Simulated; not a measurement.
```yaml
crystal:
  lattice:
    - [2.66893, 2.66893, 0.00000]
    - [-2.66893, 2.66893, 0.00000]
    - [0.00000, 0.00000, 5.59348]
  atoms:
    - { symbol: Si, position: [0.00000, 0.50000, 0.75000] }
    - { symbol: Si, position: [0.50000, 0.00000, 0.75000] }
    - { symbol: Si, position: [0.50000, 0.00000, 0.25000] }
    - { symbol: Si, position: [0.00000, 0.50000, 0.25000] }
    - { symbol: Ni, position: [0.00000, 0.00000, 0.00000] }
    - { symbol: Ni, position: [0.50000, 0.50000, 0.50000] }
```

Space group I4/mmm; a structure from a database of computed crystals, not necessarily the ambient phase; changed on purpose from its base cell (biaxial strain in the a-b plane, c and atoms relaxed: -2.0 %); computed without spin polarisation.

Theory: DFT PBE, scalar-relativistic, plane waves, PAW.

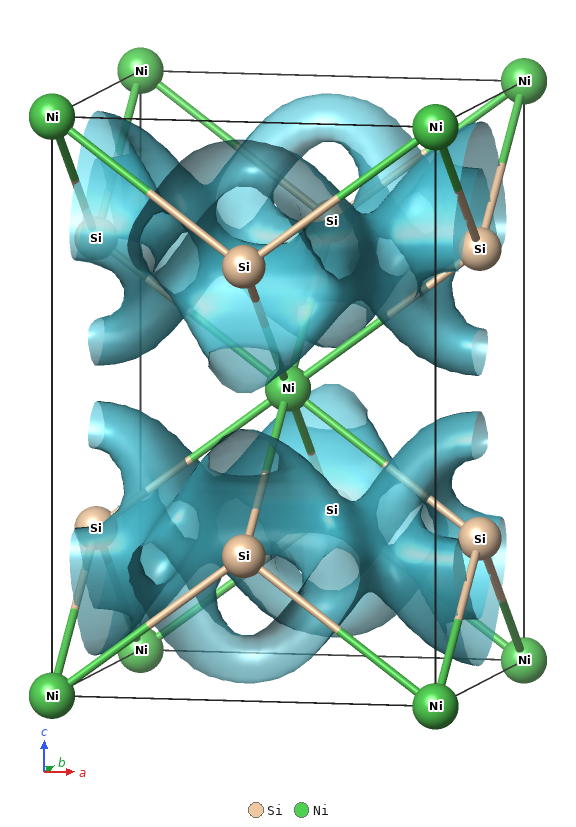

Si$_{2}$Ni. Isosurface of the ELF at 0.6 (cyan), seen slightly off an axis. Only the valence region is drawn (cores and ρ < 0.01 e/Å³ removed). Sticks mark near contacts.

In a PAW calculation such maps are meaningful between the atoms, not at the nuclei.

Question: What do the ELF domains correspond to?

Answer: The ELF exceeds this value in sheets that run through the cell in two directions, counted in one cell of 6 atoms. Regions shared between cells count once.

Values along some short contacts:
Si–Ni (2.35 Å): the ELF peaks at about 0.75 in the valence shell of Si, 0.9 Å from its nucleus, and is about 0.55 at the midpoint.

Question: Does the calculation make it a metal, or give it a gap?

Answer: It is gapless in this calculation (a metal or semimetal).

The PBE cell relaxation behind this (6 atoms in its input) took 36 s on one thread of Intel Xeon 6975P-C (Granite Rapids), with a peak memory of 0.56 GiB. Launch command: `dft run input.yaml --threads 1 --pin off --max-ram 2560MiB --backend cpu --events-out ev --progress --plain --runs-dir out`. The host was shared with other jobs. The program was a development build.
